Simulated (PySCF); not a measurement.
Run report: PbTe, G0W0 calculation

System: PbTe (Fm-3m, 2 atoms in the cell).
Method: Kohn-Sham DFT of a periodic cell in Gaussian orbitals, PBE, DZVP-MOLOPT-HYB/GTH-HYB (UZH), G0W0, no spin polarisation (PySCF 2.14.0).

The structure derives from an entry of the Crystallography Open Database.

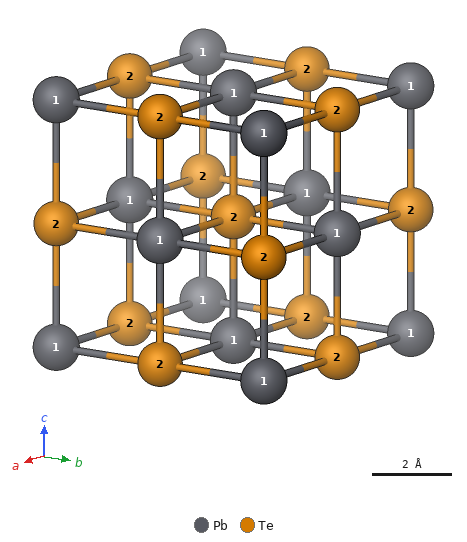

The input geometry (ball-and-stick view of the cell 4 times as large as that of the calculation, set on its symmetry axes, seen at an oblique angle; atoms are numbered from 1 in the order of the input). An atom can appear more than once, as a periodic image.

Results in brief:

- outcome: converged
- space group (tolerance 0.01 Å): Fm-3m (225)
- electrons treated: 10
- free energy: −318.8973 eV
- total energy: −318.8973 eV
- quasiparticle gap: 0.74 eV
- Fermi energy: 5.509 eV
- gap on the k-point mesh: 0.32 eV
- hardware: 4 threads of Arm Neoverse V1, 24 GiB of memory available, shared host
- wall time: 85 s (CPU time 2.9 min)
- peak memory: 0.49 GiB

Notes:

Further notes kept with the run: HOMO # == LUMO #. Notes on the run: Even tempered Gaussians are generated as DF auxbasis for  Te Pb; GW QP energies may not be sorted from min to max. Points of doubt noted for this run: coarse mesh; small mesh and basis. The mesh needn't hold the band edges, so the true gap of this method can differ. Spin–orbit coupling is left out, which matters for Pb. The k-point mesh may be coarse for a cell of this size, so the results may not be converged.

The input:
```python
import json
import numpy as np
from pyscf.pbc import gto, scf, dft, df

cell = gto.Cell()
cell.basis = {'Pb': 'DZVP-MOLOPT-HYB-GTH-q4', 'Te': 'DZVP-MOLOPT-HYB-GTH-q6'}
cell.pseudo = {'Pb': 'GTH-HYB-q4', 'Te': 'GTH-HYB-q6'}
cell.fromfile('TePb.cif')
cell.ke_cutoff = 50  # hartree
cell.exp_to_discard = 0.02
cell.precision = 1e-08
cell.max_memory = 5040  # MB
cell.verbose = 4
cell.build()

res = {}
kpts = cell.make_kpts([2, 2, 2])
mf = dft.KRKS(cell, kpts, xc='pbe')
mf = mf.density_fit()
mf.with_df._cderi_to_save = 'cderi.h5'
mf.with_df.build(j_only=False)
mf.grids = dft.gen_grid.UniformGrids(cell)
mf.conv_tol = 1e-08
mf.max_cycle = 60

mf.kernel()
res.update(converged=bool(mf.converged), e_tot=mf.e_tot, nelec=cell.nelectron, nao=cell.nao, mesh=list(map(int, cell.mesh)), a=cell.lattice_vectors().tolist(), coords=cell.atom_coords().tolist(),
           mo_energy=[np.real(x).tolist() for x in mf.mo_energy], mo_occ=[np.real(x).tolist() for x in mf.mo_occ])
import h5py
print('fit functions by k pair:', sorted({v['0'].shape[0] for v in h5py.File(mf.with_df._cderi)['j3c'].values()}))
res.update(kpts=cell.get_scaled_kpts(kpts).tolist())
res['parts'] = {k: float(np.real(v)) for k, v in mf.scf_summary.items() if np.isscalar(v)}
json.dump(res, open('results.json', 'w'))
if not mf.converged:
    raise SystemExit('SCF not converged')

print('levels (eV)')
for i, kp in enumerate(res['kpts'][:40]):
    print('k %7.4f %7.4f %7.4f  ' % tuple(kp), ' '.join('%.3f' % (x * 27.211386) for x in res['mo_energy'][i][:10]))

# Mulliken populations
dm, s = np.asarray(mf.make_rdm1()), np.asarray(mf.get_ovlp())
sites = cell.aoslice_by_atom()[:, 2:]
tot = np.einsum('kij,kji->i', dm, s).real / len(kpts)
res['mulliken'] = [cell.atom_charge(i) - tot[a0:a1].sum() for i, (a0, a1) in enumerate(sites)]
print('Mulliken charges', np.round(res['mulliken'], 5))

from pyscf.pbc.gw.krgw_ac import KRGWAC
gw = KRGWAC(mf)
gw.fc = True
orbs = list(range(2, 8))
gw.kernel(orbs=orbs)
res['orbs'] = orbs
res['qp'] = np.asarray(gw.mo_energy).real.tolist()
res['done'] = True
json.dump(res, open('results.json', 'w'))
```

File TePb.cif:
```
data_TePb
_cell_length_a 4.56932402
_cell_length_b 4.56932402
_cell_length_c 4.56932402
_cell_angle_alpha 60.00000000
_cell_angle_beta 60.00000000
_cell_angle_gamma 60.00000000
_space_group_name_H-M_alt 'P1'
_space_group_name_Hall 'P 1'
_space_group_IT_number 1
loop_
_space_group_symop_operation_xyz
'x,y,z'
loop_
_atom_site_label
_atom_site_type_symbol
_atom_site_symmetry_multiplicity
_atom_site_Wyckoff_symbol
_atom_site_fract_x
_atom_site_fract_y
_atom_site_fract_z
_atom_site_occupancy
Pb1 Pb 1 a 0.0000000000 0.0000000000 0.0000000000 1
Te1 Te 1 a 0.5000000000 0.5000000000 0.5000000000 1
```

Command:
```bash
OMP_NUM_THREADS=4 python -u run.py > log
```

Output:
```
Discarded 0 diffused primitive functions, 0 contracted functions

******** <class 'pyscf.pbc.df.df.GDF'> ********
auxbasis = None
exp_to_discard = 0.02
len(kpts) = 8
ETB for Te: l = 0, exps = 0.18906019283696 * 2^n , n = 0..4
ETB for Te: l = 1, exps = 0.18906019283696 * 2^n , n = 0..4
ETB for Te: l = 2, exps = 0.18906019283696 * 2^n , n = 0..4
ETB for Te: l = 3, exps = 0.18906019283696 * 2^n , n = 0..4
ETB for Te: l = 4, exps = 0.18906019283696 * 2^n , n = 0..4
ETB for Pb: l = 0, exps = 0.13689913219298 * 2^n , n = 0..4
ETB for Pb: l = 1, exps = 0.13689913219298 * 2^n , n = 0..4
ETB for Pb: l = 2, exps = 0.13689913219298 * 2^n , n = 0..4
ETB for Pb: l = 3, exps = 0.13689913219298 * 2^n , n = 0..4
ETB for Pb: l = 4, exps = 0.13689913219298 * 2^n , n = 0..4

WARN: Even tempered Gaussians are generated as DF auxbasis for  Te Pb

Drop 0 primitive fitting functions
make aux basis, num shells = 50, num cGTOs = 250
auxcell.rcut 16.88110004493184

******** <class 'pyscf.pbc.df.rsdf_builder._RSGDFBuilder'> ********
mesh = [11 11 11] (1331 PWs)
ke_cutoff = 6.618630007511552
omega = 0.3154621798657739
exclude_d_aux = True
exclude_dd_block = True
j2c_eig_always = False
has_long_range = True

******** <class 'pyscf.pbc.dft.krks.KRKS'> ********
method = KRKS
initial guess = minao
damping factor = 0
level_shift factor = 0
DIIS = <class 'pyscf.scf.diis.CDIIS'>
diis_start_cycle = 1
diis_space = 8
diis_damp = 0
SCF conv_tol = 1e-08
SCF conv_tol_grad = None
SCF max_cycles = 60
direct_scf = True
direct_scf_tol = 1e-13

******** PBC SCF flags ********
N kpts = 8
Exchange divergence treatment (exxdiv) = ewald
    madelung (= occupied orbital energy shift) = 0.18772860761737947
    Total energy shift due to Ewald probe charge = -1/2 * Nelec*madelung = -0.938643038087
DF object = <pyscf.pbc.df.df.GDF object>
XC functionals = pbe
small_rho_cutoff = 0
Uniform grid, mesh = [29 29 29]
Set gradient conv threshold to 0.0001

******** <class 'pyscf.pbc.df.rsdf_builder._RSNucBuilder'> ********
mesh = [13 13 13] (2197 PWs)
ke_cutoff = 9.530827210816636
omega = 0.39185047753980384
exclude_d_aux = False
exclude_dd_block = True
j2c_eig_always = False
has_long_range = True
nelec by numeric integration = 9.998424658815468
init E= -7.85646663064817

WARN: HOMO 0.206525736 == LUMO 0.206525736

nelec by numeric integration = 9.99999999999988
cycle= 1 E= -11.5773950056224  delta_E= -3.72  |g|= 1.24  |ddm|= 10.1
  HOMO = 0.162763285576  LUMO = 0.213450387456  gap/eV = 1.37927
nelec by numeric integration = 9.999999999999808
cycle= 2 E= -11.5964384338936  delta_E= -0.019  |g|= 1.23  |ddm|= 12.8
  HOMO = 0.202084907986  LUMO = 0.21656955553  gap/eV = 0.39415
nelec by numeric integration = 9.999999999999817
cycle= 3 E= -11.717782373183  delta_E= -0.121  |g|= 0.137  |ddm|= 4.44
  HOMO = 0.202373608238  LUMO = 0.213846204192  gap/eV = 0.31219
nelec by numeric integration = 9.999999999999817
cycle= 4 E= -11.7192593575896  delta_E= -0.00148  |g|= 0.00274  |ddm|= 0.502
  HOMO = 0.202485353937  LUMO = 0.214026098455  gap/eV = 0.31404
nelec by numeric integration = 9.999999999999819
cycle= 5 E= -11.7192599055414  delta_E= -5.48e-07  |g|= 0.000428  |ddm|= 0.0112
  HOMO = 0.202462916447  LUMO = 0.21404956304  gap/eV = 0.31529
nelec by numeric integration = 9.999999999999819
cycle= 6 E= -11.7192599202078  delta_E= -1.47e-08  |g|= 2.98e-05  |ddm|= 0.00161
  HOMO = 0.202463737356  LUMO = 0.214050145874  gap/eV = 0.31528
nelec by numeric integration = 9.999999999999819
cycle= 7 E= -11.7192599202747  delta_E= -6.69e-11  |g|= 8.54e-07  |ddm|= 0.000102
  HOMO = 0.20246378808  LUMO = 0.214050206245  gap/eV = 0.31528
nelec by numeric integration = 9.999999999999819
Extra cycle  E= -11.7192599202747  delta_E= -4.09e-14  |g|= 3.27e-07  |ddm|= 3.39e-06
converged SCF energy = -11.7192599202747
fit functions by k pair: [250]
levels (eV)
k  0.0000  0.0000  0.0000   -6.655 -0.369 4.132 4.132 4.132 9.601 9.601 9.601 11.512 11.512
k  0.0000  0.0000  0.5000   -4.893 -3.730 4.588 4.588 5.509 5.825 6.221 6.221 15.113 17.655
k  0.0000  0.5000  0.0000   -4.893 -3.730 4.588 4.588 5.509 5.825 6.221 6.221 15.113 17.655
k  0.0000  0.5000  0.5000   -4.838 -2.342 0.657 2.482 2.482 8.645 11.089 11.089 12.195 15.985
k  0.5000 -0.0000  0.0000   -4.893 -3.730 4.588 4.588 5.509 5.825 6.221 6.221 15.113 17.655
k  0.5000 -0.0000  0.5000   -4.838 -2.342 0.657 2.482 2.482 8.645 11.089 11.089 12.195 15.985
k  0.5000  0.5000  0.0000   -4.838 -2.342 0.657 2.482 2.482 8.645 11.089 11.089 12.195 15.985
k  0.5000  0.5000  0.5000   -4.893 -3.730 4.588 4.588 5.509 5.825 6.221 6.221 15.113 17.655
Mulliken charges [ 0.11784 -0.11784]

******** <class 'pyscf.pbc.gw.krgw_ac.KRGWAC'> ********
method = KRGWAC
GW nocc = 5, nvir = 21, nkpts = 8
orbital list = [2, 3, 4, 5, 6, 7]
off-diagonal self-energy = False
GW density matrix = False
density-fitting for exchange = False
outcore for self-energy= False
finite size corrections = True
grids for finite size corrections = False
broadening parameter = 5.000e-03
number of grids = 100
analytic continuation method = pade
imaginary frequency cutoff = 5.0
Pade points = 18
Pade step ratio = 0.667
use perturbative linearized QP eqn = False
QPE max iter = 100
QPE tolerance = 1.0e-06

WARN: GW QP energies may not be sorted from min to max
```
